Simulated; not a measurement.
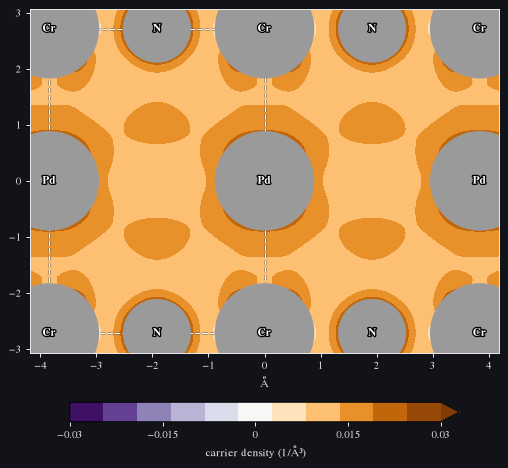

*Cr$_{3}$PdN. Where the hole sits when 0.5 electron is taken from the 5-atom cell of the calculation (uniform compensating background, atoms fixed); the change of density for each carrier, counted positive where the carrier is: a map on the (101) plane of the conventional cell, with grey discs over the atomic cores. Cores are masked to 0.9 Å (Cr), 0.9 Å (Pd) and 0.6 Å (N).*

Space group Pm-3m; computed without spin polarisation. The cell comes from a database of computed structures, not from a measurement.

The calculation used DFT PBE, scalar-relativistic, plane waves, PAW.

In a PAW calculation such maps are meaningful between the atoms, not at the nuclei.

Question: Describe the change of density.

Answer: Summed over atomic cells sized by the Bader volumes, the hole divides as Cr about 60 %, Pd about 30 % and N about 10 %; these cells fill 55 % (Cr), 30 % (Pd) and 15 % (N) of the volume, so no element is strongly preferred.
Over the whole cell, outside the cores, it is densest at the edge of the masked core of Cr.
The counter-flow of charge adds up to under 0.1 e for each carrier.
These are shares of the net change, screening included; the states that take the carrier can be more concentrated.
This is very heavy doping, far beyond the dilute limit.

Run times: 21 s (hole) and 18 s (base cell), on 2 threads of Intel(R) Xeon(R) 6975P-C (Granite Rapids) (shared host).
